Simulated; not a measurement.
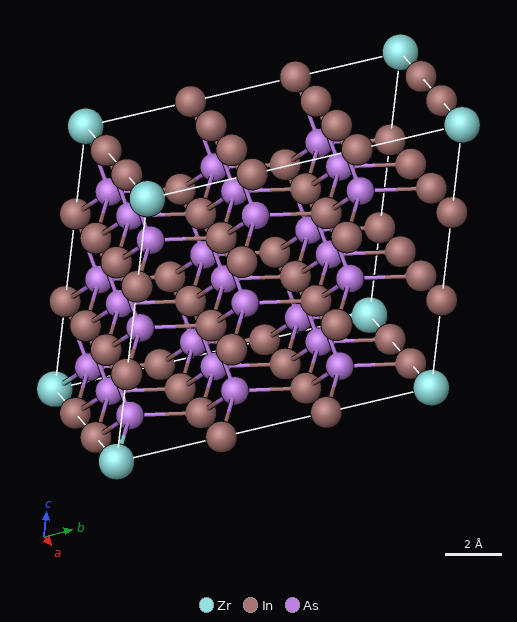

The structure as given in the input (ball-and-stick view of the cell of the calculation, seen slightly off an axis).

## Field-gradient calculation of ZrIn26As27 (charge +1) (part 1 of 2)

The run: field-gradient calculation of ZrIn26As27 (defect cell, 54 atoms in the cell, total charge +1). Method and program: DFT, PBE, plane waves, PAW, no spin polarisation.

The structure derives from an entry of the Crystallography Open Database. Some settings of this run were made unusual or wrong on purpose.

## The input
```yaml
crystal:
  lattice:
    - [0.0, 9.054, 9.054]
    - [9.054, 0.0, 9.054]
    - [9.054, 9.054, 0.0]
  atoms:
    - { symbol: Zr, position: [0.0, 0.0, 0.0] }
    - { symbol: In, position: [0.0, 0.0, 0.3333333333] }
    - { symbol: In, position: [0.0, 0.0, 0.6666666667] }
    - { symbol: In, position: [0.0, 0.3333333333, 0.0] }
    - { symbol: In, position: [0.0, 0.3333333333, 0.3333333333] }
    - { symbol: In, position: [0.0, 0.3333333333, 0.6666666667] }
    - { symbol: In, position: [0.0, 0.6666666667, 0.0] }
    - { symbol: In, position: [0.0, 0.6666666667, 0.3333333333] }
    - { symbol: In, position: [0.0, 0.6666666667, 0.6666666667] }
    - { symbol: In, position: [0.3333333333, 0.0, 0.0] }
    - { symbol: In, position: [0.3333333333, 0.0, 0.3333333333] }
    - { symbol: In, position: [0.3333333333, 0.0, 0.6666666667] }
    - { symbol: In, position: [0.3333333333, 0.3333333333, 0.0] }
    - { symbol: In, position: [0.3333333333, 0.3333333333, 0.3333333333] }
    - { symbol: In, position: [0.3333333333, 0.3333333333, 0.6666666667] }
    - { symbol: In, position: [0.3333333333, 0.6666666667, 0.0] }
    - { symbol: In, position: [0.3333333333, 0.6666666667, 0.3333333333] }
    - { symbol: In, position: [0.3333333333, 0.6666666667, 0.6666666667] }
    - { symbol: In, position: [0.6666666667, 0.0, 0.0] }
    - { symbol: In, position: [0.6666666667, 0.0, 0.3333333333] }
    - { symbol: In, position: [0.6666666667, 0.0, 0.6666666667] }
    - { symbol: In, position: [0.6666666667, 0.3333333333, 0.0] }
    - { symbol: In, position: [0.6666666667, 0.3333333333, 0.3333333333] }
    - { symbol: In, position: [0.6666666667, 0.3333333333, 0.6666666667] }
    - { symbol: In, position: [0.6666666667, 0.6666666667, 0.0] }
    - { symbol: In, position: [0.6666666667, 0.6666666667, 0.3333333333] }
    - { symbol: In, position: [0.6666666667, 0.6666666667, 0.6666666667] }
    - { symbol: As, position: [0.0833333333, 0.0833333333, 0.0833333333] }
    - { symbol: As, position: [0.0833333333, 0.0833333333, 0.4166666667] }
    - { symbol: As, position: [0.0833333333, 0.0833333333, 0.75] }
    - { symbol: As, position: [0.0833333333, 0.4166666667, 0.0833333333] }
    - { symbol: As, position: [0.0833333333, 0.4166666667, 0.4166666667] }
    - { symbol: As, position: [0.0833333333, 0.4166666667, 0.75] }
    - { symbol: As, position: [0.0833333333, 0.75, 0.0833333333] }
    - { symbol: As, position: [0.0833333333, 0.75, 0.4166666667] }
    - { symbol: As, position: [0.0833333333, 0.75, 0.75] }
    - { symbol: As, position: [0.4166666667, 0.0833333333, 0.0833333333] }
    - { symbol: As, position: [0.4166666667, 0.0833333333, 0.4166666667] }
    - { symbol: As, position: [0.4166666667, 0.0833333333, 0.75] }
    - { symbol: As, position: [0.4166666667, 0.4166666667, 0.0833333333] }
    - { symbol: As, position: [0.4166666667, 0.4166666667, 0.4166666667] }
    - { symbol: As, position: [0.4166666667, 0.4166666667, 0.75] }
    - { symbol: As, position: [0.4166666667, 0.75, 0.0833333333] }
    - { symbol: As, position: [0.4166666667, 0.75, 0.4166666667] }
    - { symbol: As, position: [0.4166666667, 0.75, 0.75] }
    - { symbol: As, position: [0.75, 0.0833333333, 0.0833333333] }
    - { symbol: As, position: [0.75, 0.0833333333, 0.4166666667] }
    - { symbol: As, position: [0.75, 0.0833333333, 0.75] }
    - { symbol: As, position: [0.75, 0.4166666667, 0.0833333333] }
    - { symbol: As, position: [0.75, 0.4166666667, 0.4166666667] }
    - { symbol: As, position: [0.75, 0.4166666667, 0.75] }
    - { symbol: As, position: [0.75, 0.75, 0.0833333333] }
    - { symbol: As, position: [0.75, 0.75, 0.4166666667] }
    - { symbol: As, position: [0.75, 0.75, 0.75] }
total_charge: 1
kpoints:
  mp_grid: { grid: [2, 2, 2] }
scf:
  occupations: { method: fixed }
  max_iter: 75
hamiltonian:
  xc: pbe
  pseudopotentials: { kind: paw }
output:
  forces: true
  stress: true
  populations: true
  efg:
    quadrupole_moments_barn: { Zr: -0.176, In: 0.772, As: 0.311 }
    contact_densities: true
```

Hardware: 4 threads of Arm Neoverse V1, 24 GiB of memory available, shared host.

Launch command:
```bash
dft run input.yaml --threads 4 --pin off --max-ram 8192MiB --backend cpu --events-out ev --progress --plain --runs-dir out
```

## What the program printed
```
Zr, In: output.efg is read without spin–orbit coupling, which moves field gradients at and beside such atoms by some per cent and up to a factor of two; PAW files take it under magnetization.noncollinear and magnetization.spin_orbit
Engine: dft, aarch64-unknown-linux-gnu
Pseudopotentials: kind: paw
Pseudopotential: Zr, paw, valence charge 12, recommended cutoff 420 eV (normal), Zr.paw
Pseudopotential: In, paw, valence charge 13, recommended cutoff 420 eV (normal), In.paw
Pseudopotential: As, paw, valence charge 15, recommended cutoff 420 eV (normal), As.paw
Functional definition: PBE
  parameter kappa = 0.804
  parameter beta = 0.06672455060314922
  exchange = pbe_x(kappa = kappa, mu = beta*pi^2/3)
  correlation = pbe_c(beta = beta)
Crystal: 54 atoms, lattice volume = 1484.402 Å³
Basis set: ecut = 420 eV, 29003 PW (Γ), exchange–correlation on 180×180×180 points (8 copies of the dense FFT grid, shifted against one another)
Bands: 453, of which v1, the nominal top of the filled ones, is band 377 counted from 1 (376 counted from 0)
Symmetry: 24 space group operations
Space group: F-43m (ITA 216), of the structure as read, at distance tolerance 1.1e-4 Å
k-points: 3 of 8
Non-local potential: Zr, projectors of the file, l = 0: 3, l = 1: 2, l = 2: 2, l = 3: 2
Non-local potential: In, projectors of the file, l = 0: 2, l = 1: 2, l = 2: 2, l = 3: 2
Non-local potential: As, projectors of the file, l = 0: 2, l = 1: 2, l = 2: 3, l = 3: 1
PAW form: soft (Blöchl's): semilocal exchange-correlation on the pseudo side does not see the compensation charge
PAW one-centre angular grid: Zr, 590 points (default); XC on 64 Gauss nodes
PAW one-centre angular grid: In, 590 points (default); XC on 64 Gauss nodes
PAW one-centre angular grid: As, 590 points (default); XC on 64 Gauss nodes
Initial density: superposition of atomic densities (neutral atoms scaled as one to the charged cell's electrons: chi_scale 0, normalization atom), corrected by the library's trained network
Initial wavefunctions: pseudopotential atomic-orbital guess
Functional: x = pbe(κ = 0.804, μ = 0.2195149727645171), c = pbe(β = 0.06672455060314922)
SCF iter   1: F=—  HF=-280863.276223 eV  |F-HF|=—  |Δ(HF+E_count)|=         —  Δρ=3.98e-3  dr2=5.00e-1  ethr=1.77e-3  ⟨swp⟩=5.0  Hψ=3954  notcnv=0  defer=219
preconditioner: auto → Resta (q_TF=auto, 2.437 Å⁻¹)  ε∞=3.4  [insulator: Δε(μ)=0.013 eV  Ē_g=13.692 eV  n_scr=338 (ndim 8)  ℏωp=21.0 eV  f_vac=0.101  ε∞_Penn≈3.4]
SCF iter   2: F=—  HF=-280863.191096 eV  |F-HF|=—  |Δ(HF+E_count)|=   8.51e-2  Δρ=1.96e-3  dr2=1.09e-1  ethr=6.63e-5  ⟨swp⟩=3.0  Hψ=2309  notcnv=0  defer=219
SCF iter   3: F=—  HF=-280863.178066 eV  |F-HF|=—  |Δ(HF+E_count)|=   1.30e-2  Δρ=1.03e-3  dr2=2.32e-2  ethr=1.44e-5  ⟨swp⟩=3.0  Hψ=2297  notcnv=0  defer=221
SCF iter   4: F=—  HF=-280863.176325 eV  |F-HF|=—  |Δ(HF+E_count)|=   1.74e-3  Δρ=5.17e-4  dr2=4.88e-3  ethr=3.08e-6  ⟨swp⟩=2.3  Hψ=1348  notcnv=0  defer=221
SCF iter   5: F=—  HF=-280863.176156 eV  |F-HF|=—  |Δ(HF+E_count)|=   1.70e-4  Δρ=1.38e-4  dr2=3.58e-4  ethr=6.47e-7  ⟨swp⟩=3.0  Hψ=2290  notcnv=0  defer=221
SCF iter   6: F=—  HF=-280863.176302 eV  |F-HF|=—  |Δ(HF+E_count)|=   1.46e-4  Δρ=3.85e-5  dr2=3.92e-5  ethr=4.75e-8  ⟨swp⟩=2.0  Hψ=2280  notcnv=0  defer=210
SCF iter   7: F=—  HF=-280863.177056 eV  |F-HF|=—  |Δ(HF+E_count)|=   7.55e-4  Δρ=1.01e-5  dr2=2.45e-6  ethr=5.20e-9  ⟨swp⟩=2.0  Hψ=2427  notcnv=0  defer=210
SCF iter   8: F=—  HF=-280863.177060 eV  |F-HF|=—  |Δ(HF+E_count)|=   3.75e-6  Δρ=3.11e-6  dr2=1.95e-7  ethr=3.25e-10  ⟨swp⟩=2.0  Hψ=1950  notcnv=0  defer=210
SCF iter   9: F=-280863.177060 eV  HF=-280863.177060 eV  |F-HF|=8.73e-9  |Δ(HF+E_count)|=   1.52e-7  Δρ=9.94e-7  dr2=2.24e-8  ethr=1.33e-11  ⟨swp⟩=12.7  Hψ=8041  notcnv=0
SCF 1 converged in 9 iterations: F = -280863.177060 eV  dr2 = 2.24e-8
  greatest PAW one-centre occupation: 0.999 electrons in one spin orbital (limit 2), on the As atom at site 29 (counted from 0), in its partial waves of l = 2
SCF converged after 9 iterations
Free energy (F): -280863.177060 eV
Harris-Foulkes:  -280863.177060 eV  (|F-HF|=8.73e-9)
Internal energy: -280863.177060 eV  (E = F + TS)
E sigma→0 (E₀):  -280863.177060 eV
Fermi energy:    7.887276 eV
--- Per-component energies (eV) ---
  E_band       = -8460.288695
  E_kinetic    = 9458.146239
  E_local      = -87836.599996  (includes V_loc(G=0)·N_el)
  E_nonlocal   = -8474.818747
  E_hartree    = 42519.407613
  E_xc         = -7895.231691
  E_vxc        = -4910.382767  (∫ρ·V_xc dr)
  E_paw        = -160552.562005  (= ΣΔE_a)
  E_vpaw       = -1735.467717  (= ΣTr[D̂ρ^β])
  E_aug_tail   = 0.000940  (compensation charges beyond the density's cutoff)
  E_ewald      = -68081.519413
  E_smearing   = -0.000000  (= −TS)
  E_closure    = -0.000000  (closes the sum)
  E_deformation_potential = 13.738663  (in the stress; not in F)
  Σ components = -280863.177060   (vs F -280863.177060, Δ=0.00e0)
--- Forces (eV/Å), atoms counted from 1 ---
  atom   1  Zr     0.00000000    -0.00000000     0.00000000
  atom   2  In     0.15380752     0.15380752    -0.20865580
  atom   3  In    -0.15380752    -0.15380752    -0.20865580
  atom   4  In     0.15380752    -0.20865580     0.15380752
  atom   5  In     0.04833526    -0.04833526    -0.04833526
  atom   6  In     0.20865580    -0.15380752     0.15380752
  atom   7  In    -0.15380752    -0.20865580    -0.15380752
  atom   8  In     0.20865580     0.15380752    -0.15380752
  atom   9  In     0.04671772    -0.04671772    -0.04671772
  atom  10  In    -0.20865580     0.15380752     0.15380752
  atom  11  In    -0.04833526     0.04833526    -0.04833526
  atom  12  In    -0.15380752     0.20865580     0.15380752
  atom  13  In    -0.04833526    -0.04833526     0.04833526
  atom  14  In     0.04833526     0.04833526     0.04833526
  atom  15  In     0.00000000    -0.00000000     0.04721786
  atom  16  In    -0.15380752     0.15380752     0.20865580
  atom  17  In     0.00000000     0.04721786    -0.00000000
  atom  18  In    -0.04721786    -0.00000000     0.00000000
  atom  19  In    -0.20865580    -0.15380752    -0.15380752
  atom  20  In     0.15380752     0.20865580    -0.15380752
  atom  21  In    -0.04671772     0.04671772    -0.04671772
  atom  22  In     0.15380752    -0.15380752     0.20865580
  atom  23  In     0.04721786    -0.00000000     0.00000000
  atom  24  In     0.00000000    -0.04721786     0.00000000
  atom  25  In    -0.04671772    -0.04671772     0.04671772
  atom  26  In     0.00000000    -0.00000000    -0.04721786
  atom  27  In     0.04671772     0.04671772     0.04671772
  atom  28  As    -0.23112859    -0.23112859    -0.23112859
  atom  29  As    -0.00000000     0.00000000     0.06020777
  atom  30  As     0.23112859     0.23112859    -0.23112859
  atom  31  As    -0.00000000     0.06020777     0.00000000
  atom  32  As    -0.06020777     0.00000000    -0.00000000
  atom  33  As    -0.04268021     0.04268021    -0.02710403
  atom  34  As     0.23112859    -0.23112859     0.23112859
  atom  35  As    -0.04268021    -0.02710403     0.04268021
  atom  36  As     0.02710403     0.04268021     0.04268021
  atom  37  As     0.06020777     0.00000000    -0.00000000
  atom  38  As    -0.00000000    -0.06020777     0.00000000
  atom  39  As     0.04268021    -0.04268021    -0.02710403
  atom  40  As    -0.00000000     0.00000000    -0.06020777
  atom  41  As    -0.01016287    -0.01016287    -0.01016287
  atom  42  As     0.01016287     0.01016287    -0.01016287
  atom  43  As     0.04268021    -0.02710403    -0.04268021
  atom  44  As     0.01016287    -0.01016287     0.01016287
  atom  45  As     0.02710403    -0.04268021    -0.04268021
  atom  46  As    -0.23112859     0.23112859     0.23112859
  atom  47  As    -0.02710403    -0.04268021     0.04268021
  atom  48  As     0.04268021     0.02710403     0.04268021
  atom  49  As    -0.02710403     0.04268021    -0.04268021
  atom  50  As    -0.01016287     0.01016287     0.01016287
  atom  51  As    -0.04268021     0.02710403    -0.04268021
  atom  52  As     0.04268021     0.04268021     0.02710403
  atom  53  As    -0.04268021    -0.04268021     0.02710403
  atom  54  As    -0.00000000     0.00000000     0.00000000
  max |Σ_I F_I| component: 1.20e-15 eV/Å
--- Stress (GPa, compression-positive) ---
        4.320729      -0.000000      -0.000000
        0.000000       4.320729       0.000000
       -0.000000       0.000000       4.320729
  P = ⅓ Tr σ = 4.3207 GPa (43.207 kbar)
```
